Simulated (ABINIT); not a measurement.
**Phonon calculation, with input and output: TaN (part 2 of 2)**

TaN (Fm-3m, 2 atoms in the cell); Kohn-Sham DFT of a periodic cell, LDA, PseudoDojo NC SR LDA v0.4.1 standard, no spin polarisation (ABINIT 10.8.3); cutoff 952.4 eV, 6×6×6 k-mesh, fermi-dirac of 0.05 eV. The structure derives from a Materials Project entry.

Geometry of the input (Å; fractional positions):
```
0.0000  2.2113  2.2113
2.2113  0.0000  2.2113
2.2113  2.2113  0.0000
Ta 0.5000  0.5000  0.5000
N  0.0000  0.0000  0.0000
```

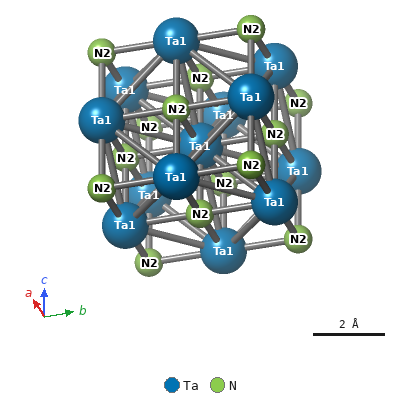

Fig. 1: The structure as given in the input (ball-and-stick view of the cell 4 times as large as that of the calculation, set on its symmetry axes, seen at an oblique angle; atoms are numbered from 1 in the order of the input). An atom can appear more than once, as a periodic image.

## Output, continued
```
--- !EnergyTerms
iteration_state     : {dtset: 1, }
comment             : Components of total free energy in Hartree
kinetic             :  2.43077689846450E+01
hartree             :  7.62925079994777E+00
xc                  : -1.77804607004617E+01
Ewald energy        : -6.16881514960491E+01
psp_core            :  3.32521308878285E+00
local_psp           : -3.47973886938110E+01
non_local_psp       :  3.39335873753074E+00
internal            : -7.56104092794155E+01
'-kT*entropy'       : -3.03371441868314E-04
total_energy        : -7.56107126508574E+01
total_energy_eV     : -2.05747230627636E+03
band_energy         : -5.51675551413080E+00
...

 Cartesian components of stress tensor (hartree/bohr^3)
  sigma(1 1)=  6.91522165E-04  sigma(3 2)=  0.00000000E+00
  sigma(2 2)=  6.91522165E-04  sigma(3 1)=  0.00000000E+00
  sigma(3 3)=  6.91522165E-04  sigma(2 1)=  0.00000000E+00

-Cartesian components of stress tensor (GPa)         [Pressure= -2.0345E+01 GPa]
- sigma(1 1)=  2.03452845E+01  sigma(3 2)=  0.00000000E+00
- sigma(2 2)=  2.03452845E+01  sigma(3 1)=  0.00000000E+00
- sigma(3 3)=  2.03452845E+01  sigma(2 1)=  0.00000000E+00

================================================================================
== DATASET  2 ==================================================================

--- !DatasetInfo
iteration_state: {dtset: 2, }
dimensions: {natom: 2, nkpt: 432, mband: 17, nsppol: 1, nspinor: 1, nspden: 1, mpw: 1457, }
cutoff_energies: {ecut:  35.0, pawecutdg:  -1.0, }
electrons: {nelect:   1.80000000E+01, charge:   0.00000000E+00, occopt:   3.00000000E+00, tsmear:   1.83746611E-03, }
meta: {optdriver: 1, rfphon: 1, }
...

 mkfilename : getwfk/=0, take file _WFK from output of DATASET   1.

 Exchange-correlation functional for the present dataset will be:
  LDA: Perdew-Wang 92 LSD fit to Ceperley-Alder data - ixc=7
  J.P.Perdew and Y.Wang, PRB 45, 13244 (1992)

 Real(R)+Recip(G) space primitive vectors, cartesian coordinates (Bohr,Bohr^-1):
 R(1)=  0.0000000  4.1787948  4.1787948  G(1)= -0.1196517  0.1196517  0.1196517
 R(2)=  4.1787948  0.0000000  4.1787948  G(2)=  0.1196517 -0.1196517  0.1196517
 R(3)=  4.1787948  4.1787948  0.0000000  G(3)=  0.1196517  0.1196517 -0.1196517
 Unit cell volume ucvol=  1.4594296E+02 bohr^3
 Angles (23,13,12)=  6.00000000E+01  6.00000000E+01  6.00000000E+01 degrees
 setup1 : take into account q-point for computing boxcut.

 getcut: wavevector=  0.0000  0.0000  0.0000  ngfft=  32  32  32
         ecut(hartree)=     35.000   => boxcut(ratio)=   2.03322
--------------------------------------------------------------------------------

 ==>  initialize data related to q vector <==

 The list of irreducible perturbations for this q vector is:
    1)    idir= 1    ipert=   1
    2)    idir= 1    ipert=   2

================================================================================

 The perturbation idir=   2  ipert=   1 is
 symmetric of a previously calculated perturbation.
 So, its SCF calculation is not needed.

 The perturbation idir=   3  ipert=   1 is
 symmetric of a previously calculated perturbation.
 So, its SCF calculation is not needed.

 The perturbation idir=   2  ipert=   2 is
 symmetric of a previously calculated perturbation.
 So, its SCF calculation is not needed.

 The perturbation idir=   3  ipert=   2 is
 symmetric of a previously calculated perturbation.
 So, its SCF calculation is not needed.

--------------------------------------------------------------------------------
 Perturbation wavevector (in red.coord.)   0.000000  0.000000  0.000000
 Perturbation : displacement of atom   1   along direction   1
 Found     4 symmetries that leave the perturbation invariant.
 symkpt : the number of k-points, thanks to the symmetries,
 is reduced to   126 .

--------------------------------------------------------------------------------

--------------------------------------------------------------------------------

 dfpt_looppert : total number of electrons, from k and k+q
  fully or partially occupied states are    1.800000E+01 and    1.800000E+01.
 Initialisation of the first-order wave-functions :
  ireadwf=   0

--- !BeginCycle
iteration_state: {dtset: 2, }
solver: {iscf: 7, nstep: 80, nline: 4, wfoptalg: 0, }
tolerances: {tolvrs: 1.00E-08, }
...

     iter   2DEtotal(Ha)        deltaE(Ha) residm    vres2
-ETOT  1   1.9991263778830     -1.486E+03 3.015E+00 3.095E+02
 ETOT  2   1.6983097465505     -3.008E-01 2.281E-02 1.069E+01
 ETOT  3   1.6914233535041     -6.886E-03 9.996E-05 1.024E-01
 ETOT  4   1.6913843042256     -3.905E-05 1.398E-06 6.408E-04
 ETOT  5   1.6913840340568     -2.702E-07 6.834E-08 2.301E-05
 ETOT  6   1.6913840304829     -3.574E-09 1.274E-09 1.179E-05
 ETOT  7   1.6913840241283     -6.355E-09 1.087E-10 5.834E-07
 ETOT  8   1.6913840237977     -3.306E-10 2.233E-12 7.221E-11

 At SCF step    8       vres2   =  7.22E-11 < tolvrs=  1.00E-08 =>converged.
================================================================================

 ----iterations are completed or convergence reached----

 Mean square residual over all n,k,spin=   25.932E-15; max=  22.330E-13

 2DEtotal=    0.1691384024E+01 Ha. Also 2DEtotal=    0.460249039618E+02 eV
    (2DErelax=   -1.4860725359E+03 Ha. 2DEnonrelax=    1.4877639200E+03 Ha)
    (  non-var. 2DEtotal :    1.6913820675E+00 Ha)

--------------------------------------------------------------------------------
 Perturbation wavevector (in red.coord.)   0.000000  0.000000  0.000000
 Perturbation : displacement of atom   2   along direction   1
 Found     4 symmetries that leave the perturbation invariant.
 symkpt : the number of k-points, thanks to the symmetries,
 is reduced to   126 .

--------------------------------------------------------------------------------

--------------------------------------------------------------------------------

 dfpt_looppert : total number of electrons, from k and k+q
  fully or partially occupied states are    1.800000E+01 and    1.800000E+01.
 Initialisation of the first-order wave-functions :
  ireadwf=   0

--- !BeginCycle
iteration_state: {dtset: 2, }
solver: {iscf: 7, nstep: 80, nline: 4, wfoptalg: 0, }
tolerances: {tolvrs: 1.00E-08, }
...

     iter   2DEtotal(Ha)        deltaE(Ha) residm    vres2
-ETOT  1   2.8785978907056     -1.238E+03 2.663E+00 3.536E+03
 ETOT  2   1.7344965444059     -1.144E+00 4.061E-02 6.924E+01
 ETOT  3   1.6925162788926     -4.198E-02 5.795E-04 2.680E+00
 ETOT  4   1.6914992691245     -1.017E-03 1.563E-05 7.082E-03
 ETOT  5   1.6914963050840     -2.964E-06 3.768E-07 2.100E-04
 ETOT  6   1.6914961810410     -1.240E-07 2.508E-08 4.356E-07
 ETOT  7   1.6914961809812     -5.980E-11 4.665E-10 9.810E-08
 ETOT  8   1.6914961809428     -3.843E-11 2.137E-11 5.370E-08
 ETOT  9   1.6914961809230     -1.978E-11 4.812E-13 2.476E-12

 At SCF step    9       vres2   =  2.48E-12 < tolvrs=  1.00E-08 =>converged.
================================================================================

 ----iterations are completed or convergence reached----

 Mean square residual over all n,k,spin=   25.014E-16; max=  48.123E-14

 2DEtotal=    0.1691496181E+01 Ha. Also 2DEtotal=    0.460279559127E+02 eV
    (2DErelax=   -1.2387616019E+03 Ha. 2DEnonrelax=    1.2404530981E+03 Ha)
    (  non-var. 2DEtotal :    1.6914961884E+00 Ha)

================================================================================

 ---- first-order wavefunction calculations are completed ----

 ==> Compute Derivative Database <==

  Dynamical matrix, in cartesian coordinates,
   if specified in the inputs, asr has been imposed
     j1       j2             matrix element
  dir pert dir pert     real part    imaginary part

   1    1   1    1         0.0484288531         0.0000000000
   1    1   1    2        -0.0484288531         0.0000000000

   2    1   2    1         0.0484288531         0.0000000000
   2    1   2    2        -0.0484288531         0.0000000000

   3    1   3    1         0.0484288531         0.0000000000
   3    1   3    2        -0.0484288531         0.0000000000

   1    2   1    1        -0.0484288266         0.0000000000
   1    2   1    2         0.0484288266         0.0000000000

   2    2   2    1        -0.0484288266         0.0000000000
   2    2   2    2         0.0484288266         0.0000000000

   3    2   3    1        -0.0484288266         0.0000000000
   3    2   3    2         0.0484288266         0.0000000000

  Phonon wavevector (reduced coordinates) :  0.00000  0.00000  0.00000
 Phonon energies in Hartree :
   0.000000E+00  0.000000E+00  0.000000E+00  1.429530E-03  1.429530E-03
   1.429530E-03
 Phonon frequencies in cm-1    :
   0.000000E+00  0.000000E+00  0.000000E+00  3.137457E+02  3.137457E+02
   3.137457E+02

== END DATASET(S) ==============================================================
================================================================================

 -outvars: echo values of variables after computation  --------
            acell      1.0000000000E+00  1.0000000000E+00  1.0000000000E+00 Bohr
           etotal1    -7.5610712651E+01
           etotal2     1.6914961809E+00
            fcart1    -0.0000000000E+00 -0.0000000000E+00 -0.0000000000E+00
                      -0.0000000000E+00 -0.0000000000E+00 -0.0000000000E+00
            fcart2     0.0000000000E+00  0.0000000000E+00  0.0000000000E+00
                       0.0000000000E+00  0.0000000000E+00  0.0000000000E+00
            rprim      0.0000000000E+00  4.1787948431E+00  4.1787948431E+00
                       4.1787948431E+00  0.0000000000E+00  4.1787948431E+00
                       4.1787948431E+00  4.1787948431E+00  0.0000000000E+00
           strten1     6.9152216458E-04  6.9152216458E-04  6.9152216458E-04
                       0.0000000000E+00  0.0000000000E+00  0.0000000000E+00
           strten2     0.0000000000E+00  0.0000000000E+00  0.0000000000E+00
                       0.0000000000E+00  0.0000000000E+00  0.0000000000E+00
           xangst      2.2113229985E+00  2.2113229985E+00  2.2113229985E+00
                       0.0000000000E+00  0.0000000000E+00  0.0000000000E+00
             xred      5.0000000000E-01  5.0000000000E-01  5.0000000000E-01
                       0.0000000000E+00  0.0000000000E+00  0.0000000000E+00
 Calculation completed.
```

## File anaddb.abo
```
.Version 10.8.3 of ANADDB
================================================================================

 -outvars_anaddb: echo values of input variables ----------------------

 Miscellaneous information :
       eivec         1
         asr         2
      chneut         0
 First list of wavevector (reduced coord.) :
       nph1l         1
       qph1l
                     0.00000000E+00  0.00000000E+00  0.00000000E+00    1.000E+00

================================================================================

 read the DDB information and perform some checks

  ==== Info on the Cryst% object ====
 Real(R)+Recip(G) space primitive vectors, cartesian coordinates (Bohr,Bohr^-1):
 R(1)=  0.0000000  4.1787948  4.1787948  G(1)= -0.1196517  0.1196517  0.1196517
 R(2)=  4.1787948  0.0000000  4.1787948  G(2)=  0.1196517 -0.1196517  0.1196517
 R(3)=  4.1787948  4.1787948  0.0000000  G(3)=  0.1196517  0.1196517 -0.1196517
 Unit cell volume ucvol=  1.4594296E+02 bohr^3
 Angles (23,13,12)=  6.00000000E+01  6.00000000E+01  6.00000000E+01 degrees
 Time-reversal symmetry is present
 Reduced atomic positions [iatom, xred, symbol]:
    1)    0.5000000  0.5000000  0.5000000  Ta
    2)    0.0000000  0.0000000  0.0000000   N

 DDB file with 3 blocks has been read.

================================================================================

 Treat the first list of vectors

  Phonon wavevector (reduced coordinates) :  0.00000  0.00000  0.00000
 Phonon energies in Hartree :
   0.000000E+00  0.000000E+00  0.000000E+00  1.429530E-03  1.429530E-03
   1.429530E-03
 Phonon frequencies in cm-1    :
   0.000000E+00  0.000000E+00  0.000000E+00  3.137457E+02  3.137457E+02
   3.137457E+02

 Eigendisplacements
 (will be given, for each mode : in cartesian coordinates
   for each atom the real part of the displacement vector,
   then the imaginary part of the displacement vector - absolute values smaller than 1.0d-7 are set to zero)
  Mode number    1   Energy    0.000000E+00
 Attention : low frequency mode.
   (Could be unstable or acoustic mode)
   1  0.00000000E+00  0.00000000E+00 -1.67746378E-03
      0.00000000E+00  0.00000000E+00  0.00000000E+00
   2  0.00000000E+00  0.00000000E+00 -1.67746424E-03
      0.00000000E+00  0.00000000E+00  0.00000000E+00
  Mode number    2   Energy    0.000000E+00
 Attention : low frequency mode.
   (Could be unstable or acoustic mode)
   1  0.00000000E+00  1.67746378E-03  0.00000000E+00
      0.00000000E+00  0.00000000E+00  0.00000000E+00
   2  0.00000000E+00  1.67746424E-03  0.00000000E+00
      0.00000000E+00  0.00000000E+00  0.00000000E+00
  Mode number    3   Energy    0.000000E+00
 Attention : low frequency mode.
   (Could be unstable or acoustic mode)
   1  1.67746378E-03  0.00000000E+00  0.00000000E+00
      0.00000000E+00  0.00000000E+00  0.00000000E+00
   2  1.67746424E-03  0.00000000E+00  0.00000000E+00
      0.00000000E+00  0.00000000E+00  0.00000000E+00
  Mode number    4   Energy    1.429530E-03
   1  0.00000000E+00  0.00000000E+00 -4.66707770E-04
      0.00000000E+00  0.00000000E+00  0.00000000E+00
   2  0.00000000E+00  1.20384457E-07  6.02922363E-03
      0.00000000E+00  0.00000000E+00  0.00000000E+00
  Mode number    5   Energy    1.429530E-03
   1  0.00000000E+00  4.66707769E-04  0.00000000E+00
      0.00000000E+00  0.00000000E+00  0.00000000E+00
   2 -4.44929506E-07 -6.02922361E-03  1.20378186E-07
      0.00000000E+00  0.00000000E+00  0.00000000E+00
  Mode number    6   Energy    1.429530E-03
   1  4.66707769E-04  0.00000000E+00  0.00000000E+00
      0.00000000E+00  0.00000000E+00  0.00000000E+00
   2 -6.02922361E-03  4.44927809E-07  0.00000000E+00
      0.00000000E+00  0.00000000E+00  0.00000000E+00

 Analysis of degeneracies and characters (maximum tolerance=1.00E-06 a.u.)
 For each vibration mode, or group of modes if degenerate,
 the characters are given for each symmetry operation (see the list in the log file).
 Symmetry characters of vibration mode #   1
       degenerate with vibration modes #   2 to    3
  3.0 -3.0 -1.0  1.0 -1.0  1.0 -1.0  1.0  1.0 -1.0 -1.0  1.0  1.0 -1.0 -1.0  1.0
 -0.0  0.0 -0.0  0.0  0.0 -0.0 -0.0  0.0  1.0 -1.0 -1.0  1.0 -1.0  1.0  1.0 -1.0
 -0.0  0.0  0.0 -0.0  0.0 -0.0 -0.0  0.0  1.0 -1.0  1.0 -1.0 -1.0  1.0 -1.0  1.0
 Symmetry characters of vibration mode #   4
       degenerate with vibration modes #   5 to    6
  3.0 -3.0 -1.0  1.0 -1.0  1.0 -1.0  1.0  1.0 -1.0 -1.0  1.0  1.0 -1.0 -1.0  1.0
  0.0 -0.0 -0.0  0.0  0.0 -0.0 -0.0  0.0  1.0 -1.0 -1.0  1.0 -1.0  1.0  1.0 -1.0
  0.0 -0.0  0.0 -0.0 -0.0  0.0 -0.0  0.0  1.0 -1.0  1.0 -1.0 -1.0  1.0 -1.0  1.0

================================================================================

 anaddb : the run completed successfully.
```

## Results in brief

```tsv
quantity	value
outcome	converged
space group (tolerance 0.01 Å)	Fm-3m (225)
electrons treated	18
free energy	−2057.4723 eV
pressure	−20.35 GPa
largest force (length of the vector)	under 0.001 eV/Å
```

## Remarks

Spin–orbit coupling is left out, which matters for Ta. The cell is under a tension of 20 GPa at this level, so it is not at its volume of zero pressure.

Hardware used: one thread of Intel Xeon Platinum 8375C (Ice Lake). The host was shared with other jobs.
